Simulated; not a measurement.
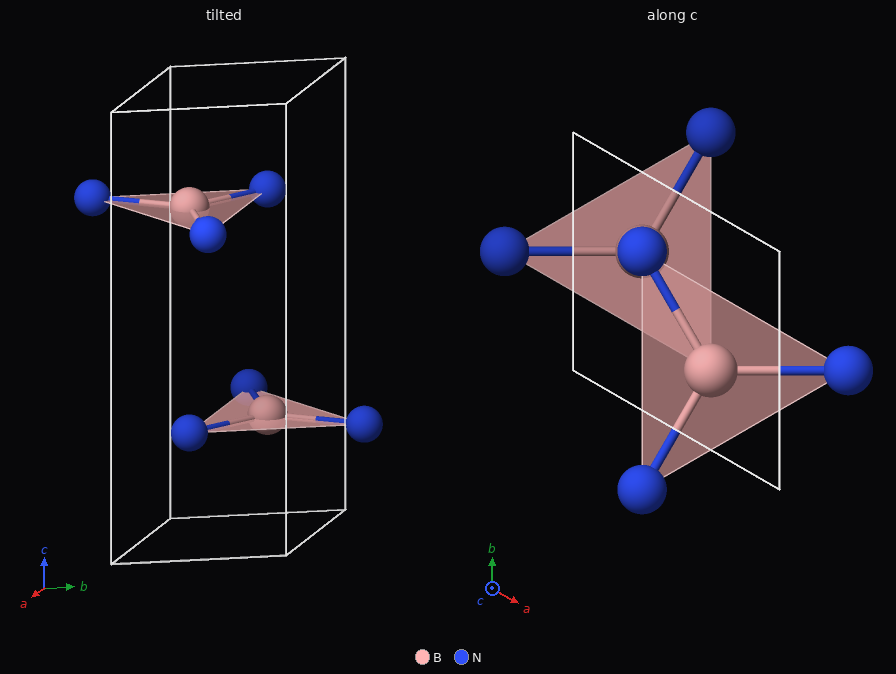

The figure gives a polyhedral picture of the atoms, viewed slightly off an axis and along the c axis. The lines enclose the conventional unit cell; boundary atoms appear with their images. Some neighbours outside the box are added.

BN, space group P6_3/mmc (No. 194), a = 2.506 Å, b = 2.506 Å, c = 6.614 Å, α = 90.00°, β = 90.00°, γ = 120.00°. Its origin is a measured structure from the Crystallography Open Database. Earlier steps of the study may have refined or changed the cell and positions. It was run through an electronic-structure code as a DFT input.

This one geometry was computed with an electronic-structure code (DFT, plane waves, PAW) at three levels of theory: PBEsol, PBE+D3(BJ) and r2SCAN.

### How does the band gap change with the level of theory?

PBEsol: a gap of 4.12 eV, indirect; PBE+D3(BJ): a gap of 4.23 eV, indirect; r2SCAN: a gap of 4.78 eV, indirect.

### Collect the results in a table.

| level | cutoff (eV) | k-mesh of the run's cell | gap (eV) | pressure (GPa) |
| --- | --- | --- | --- | --- |
| PBEsol | 420 | 12×12×4 | 4.12 | -0.2 |
| PBE+D3(BJ) | 420 | 12×12×4 | 4.23 | 0.0 |
| r2SCAN | 500 | 12×12×4 | 4.78 | -1.3 |

Gaps are taken on the k-mesh, the band path or extra points of each run.

Timing: 3 timed runs behind this (inputs of 4 atoms) needed 65 to 71 s of wall time each, on one thread of Arm Neoverse N1 or Intel Xeon Platinum 8259CL (Skylake/Cascade Lake). The hosts were shared, and the program was a development build.
